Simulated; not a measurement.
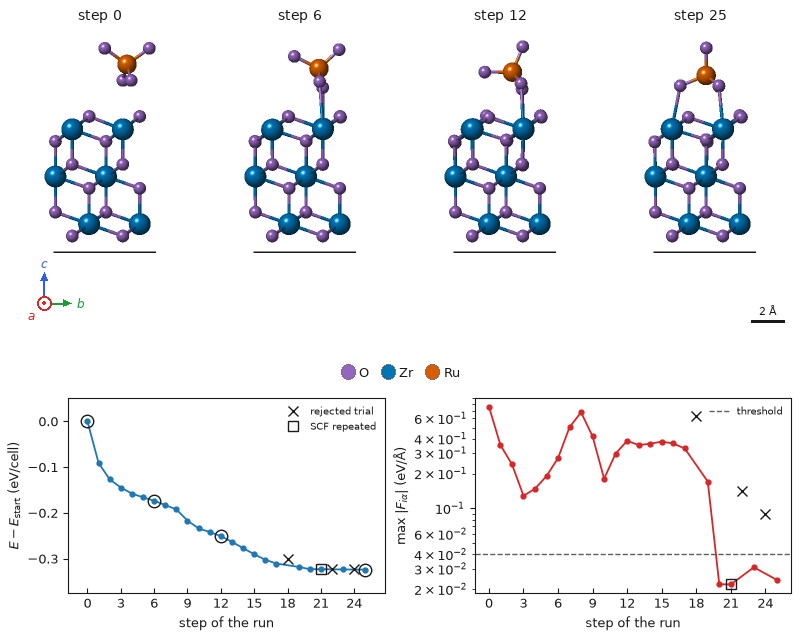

Frames of a constrained relaxation of a slab of composition Zr12RuO28 (cut from the Fm-3m phase), marked on the history of the run. A ball-and-stick model of the cell of the calculation, outlined in the plane, without the vacuum (origin shifted), seen along the a axis.

Case: 1 RuO4 a cell, flat, over a top Zr site. The slab is the (1 1 1) face of ZrO2 with RuO4 on it. 16 atoms are held fixed.

Theory: DFT PBE+D3(BJ), scalar-relativistic, plane waves, PAW. Settings: plane-wave cutoff 420 eV; k-point mesh 3 × 3 × 1; occupations gaussian; smearing width 0.05 eV; no spin polarisation; dipole correction; atoms relaxed in a fixed cell; force threshold 0.04 eV/Å; at most 100 steps.

> What happens along the run?

Over 21 accepted moves (25 points after the start) the energy falls by 0.324 eV per cell of the calculation. Largest force component left free by the constraints: 0.76 eV/Å at the start, 0.024 eV/Å at the end. The line search rejected the trial steps at points 18, 22, 24 of the run, counted from 0. 1 step only repeated the SCF at the same geometry. The forces were under the threshold at step 20 (counted from 0), but the run went on from there. An O atom moves most: 2.76 Å at 33° to the normal (−c side). Largest moves by element: O 2.76 Å, Ru 1.52 Å, Zr 0.04 Å. The lattice vectors keep their values. Near-neighbour distances that change, for instance: O–Zr 5.382 → 2.727 Å, O–Zr 3.179 → 2.727 Å, O–Zr 3.019 → 2.696 Å, O–Zr 2.225 → 2.107 Å. New near contacts form, among them: O–Zr (5.38 → 2.73 Å). Bond angles that change, for instance: Zr–O–Zr 107.9° → 110.8°, O–Ru–O 109.5° → 106.7°, O–Ru–O 109.5° → 112.0°. Cost: 6.9 min on 8 threads of Intel(R) Xeon(R) 6975P-C (Granite Rapids), on a shared host, peak memory 5.3 GiB. From step 0 to 6: an O atom moves most (0.90 Å), energy −0.173 eV per cell of the calculation. From step 6 to 12: an O atom moves most (1.16 Å), energy −77.5 meV per cell of the calculation. From step 12 to 25: an O atom moves most (1.11 Å), energy −73.1 meV per cell of the calculation.

| step | E − E(0), meV/atom | largest force component, eV/Å | note |
| --- | --- | --- | --- |
| 0 | 0.00 | 0.7581 |  |
| 1 | -2.22 | 0.3523 |  |
| 2 | -3.08 | 0.2400 |  |
| 3 | -3.52 | 0.1286 |  |
| 4 | -3.84 | 0.1476 |  |
| 5 | -4.04 | 0.1904 |  |
| 6 | -4.22 | 0.2722 |  |
| 7 | -4.46 | 0.5036 |  |
| 8 | -4.69 | 0.6778 |  |
| 9 | -5.29 | 0.4192 |  |
| 10 | -5.69 | 0.1805 |  |
| 11 | -5.89 | 0.2978 |  |
| 12 | -6.11 | 0.3840 |  |
| 13 | -6.41 | 0.3526 |  |
| 14 | -6.75 | 0.3623 |  |
| 15 | -7.07 | 0.3775 |  |
| 16 | -7.37 | 0.3641 |  |
| 17 | -7.57 | 0.3294 |  |
| 18 | -7.34 | 0.6295 | rejected |
| 19 | -7.75 | 0.1707 |  |
| 20 | -7.87 | 0.0221 |  |
| 21 | -7.87 | 0.0220 | same geometry, SCF repeated |
| 22 | -7.86 | 0.1401 | rejected |
| 23 | -7.88 | 0.0309 |  |
| 24 | -7.88 | 0.0896 | rejected |
| 25 | -7.89 | 0.0241 |  |

Limits of the set-up: the periodic images lie only 7.2 Å apart, so the values are limited by the cell's size.
